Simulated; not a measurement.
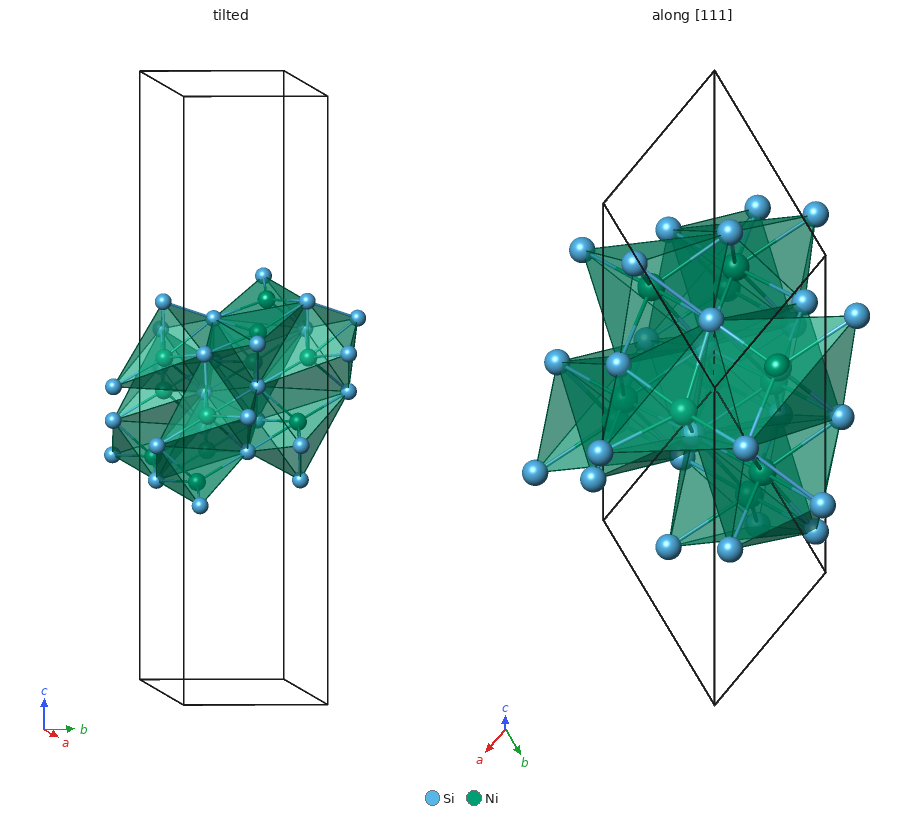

View slightly off an axis and along [111], drawn as a polyhedral model. The frame is the simulation cell; atoms at its boundary are shown with their periodic copies. Some atoms of the next cells are drawn as well. Cell: a = 4.467 Å, b = 5.614 Å, c = 24.426 Å, α = 90.00°, β = 90.00°, γ = 68.14°.

Describe the crystal.

The stoichiometry is SiNi. The cell comprises 8 formula units: 8 Si, 8 Ni.

It goes back to a structure based on an entry of the Crystallography Open Database, from which, or from its relaxed cell, a slab was cut. The atoms were relaxed in a fixed cell with DFT PBE, scalar-relativistic, plane waves, PAW, but for eight held in place.

Some atoms or directions were held in place while the rest relaxed, and force components of up to 1.0 eV/Å remain.

Time and hardware: a run of the PBE relaxation behind this (16 atoms in its input) needed 7.5 min on 4 threads of Arm Neoverse V1, with a peak memory of 2.1 GiB. The host was shared, so the time is rough. The program was a development build.
